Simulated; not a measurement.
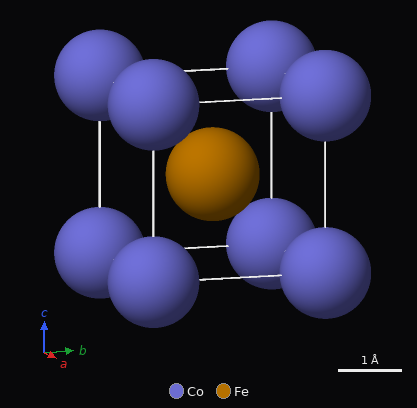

We look at a spheres-only model of the crystal slightly off an axis. The wireframe shows the simulation cell.

```yaml
crystal:
  lattice:
    - [2.85787, 0.00000, 0.00000]
    - [0.00000, 2.85787, 0.00000]
    - [0.00000, 0.00000, 2.85787]
  atoms:
    - { symbol: Co, position: [0.00000, 0.00000, 0.00000] }
    - { symbol: Fe, position: [0.50000, 0.50000, 0.50000] }
```

Level of theory: DFT, PAW plane waves, PBE. Settings were plane waves to 420 eV, a 12×12×12 sampling of the Brillouin zone, Fermi-Dirac smearing of 0.1 eV, no spin polarisation (a spin-restricted run, not always the ground state). The pressure of the cell is -20 GPa.

Q: Give the Bader charge of each element.

A: Fe +0.10 e; Co -0.10 e. Little charge moves, as in a metallic or covalent solid.

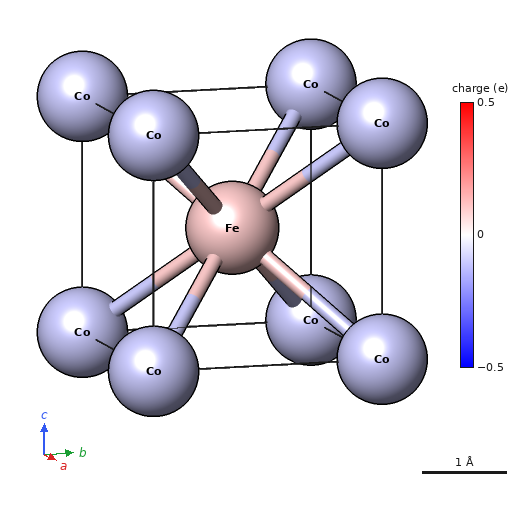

The atoms coloured by those charges.

Shown is a structure as deposited in the Crystallography Open Database, scaled to 100.1 % of the listed volume, as it stood before any relaxation. A calculation with the program used it as input.

At this level of theory the cell isn't at rest (stretched, at -20 GPa), so its distances can differ from those at equilibrium, the more so the softer the solid.

The run behind this (2 atoms in its input) took 15 s of wall time on one thread (processor not recorded). The program was a development build.
